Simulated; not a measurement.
# Ta16Cu: a failed or faulty run and its cure

System: Ta16Cu (slab, 17 atoms in the cell).
Method of run A: DFT, PBE, dispersion d3bj, plane waves, PAW, PAW set soft_1, Ueff = 4 eV on Cu f.

The structure derives from an entry of the Crystallography Open Database. Text and figures count atoms from 1; the logs count them from 0 in places.

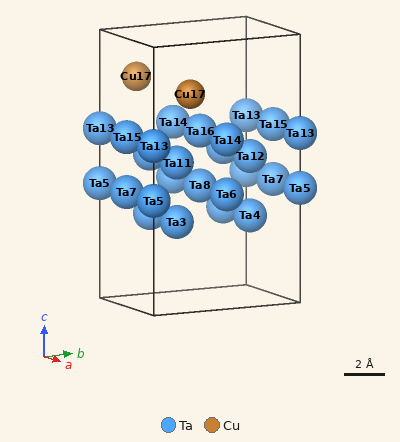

The structure as given in the input (spheres-only view of the cell of the calculation, with the vacuum cut short, seen slightly off an axis; atoms are numbered from 1 in the order of the input). An atom can appear more than once, as a periodic image.

**Input file, run A**
```yaml
crystal:
  lattice:
    - [5.9135916901, 0.0, 0.0]
    - [0.0, 8.3630815705, 0.0]
    - [0.0, 0.0, 21.7003937749]
  atoms:
    - { symbol: Ta, position: [0.25, 0.25, 0.1843284524] }
    - { symbol: Ta, position: [0.25, 0.75, 0.1843284524] }
    - { symbol: Ta, position: [0.75, 0.25, 0.1843284524] }
    - { symbol: Ta, position: [0.75, 0.75, 0.1843284524] }
    - { symbol: Ta, position: [0.0, 0.0, 0.2524561526] }
    - { symbol: Ta, position: [0.0, 0.5, 0.2524561526] }
    - { symbol: Ta, position: [0.5, 0.0, 0.2524561526] }
    - { symbol: Ta, position: [0.5, 0.5, 0.2524561526] }
    - { symbol: Ta, position: [0.25, 0.25, 0.3251064969] }
    - { symbol: Ta, position: [0.25, 0.75, 0.3251064969] }
    - { symbol: Ta, position: [0.75, 0.25, 0.3251064969] }
    - { symbol: Ta, position: [0.75, 0.75, 0.3251064969] }
    - { symbol: Ta, position: [0.0, 0.0, 0.3824996846] }
    - { symbol: Ta, position: [0.0, 0.5, 0.3824996846] }
    - { symbol: Ta, position: [0.5, 0.0, 0.3824996846] }
    - { symbol: Ta, position: [0.5, 0.5, 0.3824996846] }
    - { symbol: Cu, position: [0.0, 0.25, 0.4977049673] }
basis:
  ecutwfc: 420
kpoints:
  mp_grid: { grid: [5, 4, 1] }
hamiltonian:
  xc: pbe
  pseudopotentials: { kind: paw, paw: { folder: soft_1 } }
  dispersion: d3bj
  hubbard: { sites: [{ species: Cu, l: f, u_eff: 4.0 }] }
scf:
  occupations: { method: gaussian, width: 0.1 }
  max_iter: 75
output:
  forces: true
  eigenvalues: true
efield:
  axis: 3
  dipole_correction: true
  ramp_width: 0.04
```

Command:
```bash
dft run input.yaml --threads 4 --pin off --max-ram 12288MiB --backend cpu --events-out ev --progress --plain --runs-dir out
```

Hardware: 4 threads of Intel Xeon (Granite Rapids), 32 GiB of memory available, shared host.

**Output (run A)**
```
Error: inconsistent input (hamiltonian.hubbard.sites[].l, hamiltonian.hubbard.sites[].shell): the file of Cu doesn't list 4f, and it can't be added: PBE doesn't bind the shell 4f of the free atom, whose level lies at +1.10 eV. Type an atom or ion with it (hamiltonian.pseudopotentials.projection_atoms), take another file or name another shell
```

Question: What should be changed in this input?

Answer: This input holds a deliberate fault: a U on a shell that isn't there (`hamiltonian.hubbard`). The program refused the input: “inconsistent input (hamiltonian.hubbard.sites[].l, hamiltonian.hubbard.sites[].shell): the file of Cu doesn't list 4f, and it can't be added: PBE doesn't bind the shell 4f of the free atom, whose level lies at +1.10 eV …”

A run of the same system that converges differs from this input as follows (lines with − go, lines with + come):
```diff
-  hubbard: { sites: [{ species: Cu, l: f, u_eff: 4.0 }] }
-  max_iter: 75
```

**Output, shortened to warnings, some set-up lines, iterations and results (run B)**
```
Basis set: ecut = 420 eV, 20913 PW (Γ), exchange–correlation on 80×120×300 points (8 copies of the dense FFT grid, shifted against one another)
Symmetry: 4 space group operations
k-points: 9 of 20
Initial density: superposition of atomic densities (neutral atoms: chi_scale 0, normalization atom)
[...]
SCF iter   1: F=—  HF=-165571.533593 eV  |F-HF|=—  |Δ(HF+E_count)|=         —  Δρ=3.06e-1  dr2=1.69e3  ethr=3.10e-3  p=-0.000 e·Å  D=-2.02e-7 V/Å  ΔV_dip=0.00 eV  …
SCF iter   2: F=—  HF=-166040.041296 eV  |F-HF|=—  |Δ(HF+E_count)|=    4.69e2  Δρ=3.06e-1  dr2=2.40e3  ethr=3.10e-3  p=0.991 e·Å  D=1.67e-1 V/Å  ΔV_dip=-3.63 eV  …
SCF iter   3: F=—  HF=-165723.910780 eV  |F-HF|=—  |Δ(HF+E_count)|=    3.16e2  Δρ=2.17e-1  dr2=6.80e2  ethr=3.10e-3  p=0.517 e·Å  D=8.72e-2 V/Å  ΔV_dip=-1.89 eV  …
SCF iter   4: F=—  HF=-165575.983893 eV  |F-HF|=—  |Δ(HF+E_count)|=    1.48e2  Δρ=1.16e-1  dr2=2.28e2  ethr=3.10e-3  p=1.833 e·Å  D=3.09e-1 V/Å  ΔV_dip=-6.71 eV  …
SCF iter   5: F=—  HF=-165564.237211 eV  |F-HF|=—  |Δ(HF+E_count)|=    1.17e1  Δρ=9.70e-2  dr2=9.66e1  ethr=3.10e-3  p=0.817 e·Å  D=1.38e-1 V/Å  ΔV_dip=-2.99 eV  …
[... 16 lines ...]
SCF iter  22: F=—  HF=-165542.539434 eV  |F-HF|=—  |Δ(HF+E_count)|=   1.02e-4  Δρ=2.55e-5  dr2=9.11e-6  ethr=4.93e-7  p=-0.127 e·Å  D=-2.15e-2 V/Å  ΔV_dip=0.47 eV  …
SCF iter  23: F=—  HF=-165542.539094 eV  |F-HF|=—  |Δ(HF+E_count)|=   3.40e-4  Δρ=3.42e-5  dr2=1.00e-5  ethr=4.01e-9  p=-0.129 e·Å  D=-2.17e-2 V/Å  ΔV_dip=0.47 eV  …
SCF iter  24: F=—  HF=-165542.539094 eV  |F-HF|=—  |Δ(HF+E_count)|=   1.63e-7  Δρ=5.31e-6  dr2=2.88e-7  ethr=4.01e-9  p=-0.129 e·Å  D=-2.17e-2 V/Å  ΔV_dip=0.47 eV  …
SCF iter  25: F=-165542.539094 eV  HF=-165542.539094 eV  |F-HF|=5.25e-8  |Δ(HF+E_count)|=   1.80e-7  Δρ=1.34e-6  dr2=2.89e-8  ethr=4.41e-11  p=-0.129 e·Å  D=-2.17e-2 V/Å  …
SCF 1 converged in 25 iterations: F = -165542.539094 eV  dr2 = 2.89e-8
SCF converged after 25 iterations
Free energy (F): -165542.539094 eV
Harris-Foulkes:  -165542.539094 eV  (|F-HF|=5.25e-8)
Internal energy: -165542.425414 eV  (E = F + TS)
E sigma→0 (E₀):  -165542.482254 eV
Entropy (-TS):   -0.113680 eV (-6.687 meV/atom)
Fermi energy:    2.561846 eV
Dipole field:    D = -0.021610 V/Å  (p = -0.128171 e·Å, saw-weighted, corrected)
Work function:   Φ+ = 4.1499 eV   Φ− = 3.6809 eV
Levels:          The Fermi level and band energies are counted from a zero that moves with the ramp; work functions are not
--- Per-component energies (eV) ---
  E_band       = -5697.881936
  E_kinetic    = 6507.987418
  E_local      = -175640.120590  (includes V_loc(G=0)·N_el)
  E_nonlocal   = 730.814232
  E_hartree    = 84450.689582
  E_xc         = -5175.638510
  E_vxc        = -3782.219933  (∫ρ·V_xc dr)
  E_paw        = -134699.453203  (= ΣΔE_a)
  E_vpaw       = -2411.771752  (= ΣTr[D̂ρ^β])
  E_aug_tail   = 0.002468  (compensation charges beyond the density's cutoff)
  E_efield     = 0.001385  (sawtooth field / dipole correction)
  E_vefield    = -3.958070  (∫n·V_field dr)
  E_ewald      = 58289.522860
  E_disp       = -6.231055  (pairwise vdW)
  E_smearing   = -0.113680  (= −TS)
  E_closure    = -0.000000  (closes the sum)
  Σ components = -165542.539094   (vs F -165542.539094, Δ=0.00e0)
--- Forces (eV/Å), atoms counted from 1 ---
  atom   1  Ta    -0.00455579     0.00000000     1.49923430
  atom   2  Ta     0.00312638     0.00000000     1.50860361
  atom   3  Ta     0.00455579     0.00000000     1.49923430
  atom   4  Ta    -0.00312638     0.00000000     1.50860361
  atom   5  Ta     0.00000000    -0.04586644    -1.63343243
  atom   6  Ta     0.00000000     0.04586644    -1.63343243
  atom   7  Ta     0.00000000     0.01866700    -1.55091611
  atom   8  Ta     0.00000000    -0.01866700    -1.55091611
  atom   9  Ta    -0.01266871     0.00000000     0.02815068
  atom  10  Ta     0.01272073     0.00000000    -0.08058954
  atom  11  Ta     0.01266871     0.00000000     0.02815068
  atom  12  Ta    -0.01272073     0.00000000    -0.08058954
  atom  13  Ta     0.00000000     0.51298977     0.62870273
  atom  14  Ta     0.00000000    -0.51298977     0.62870273
  atom  15  Ta     0.00000000    -0.01681162     0.24674696
  atom  16  Ta     0.00000000     0.01681162     0.24674696
  atom  17  Cu     0.00000000     0.00000000    -1.29309081
  max |Σ_I F_I| component: 9.04e-5 eV/Å
```

**The two runs side by side**

| quantity | run A | run B |
| --- | --- | --- |
| outcome | refused | converged |
| free energy per atom (eV) | – | −9737.7964 |
| gap on the mesh (eV) | – | 0.00 |
| work function (eV) | – | 4.15 |
| largest force (eV/Å) | – | 1.634 |
| SCF iterations | – | 25 |
| irreducible k-points | – | 9 |
| plane waves at Γ | – | 20913 |

Notes on run B: Spin–orbit coupling is left out, which matters for Ta.
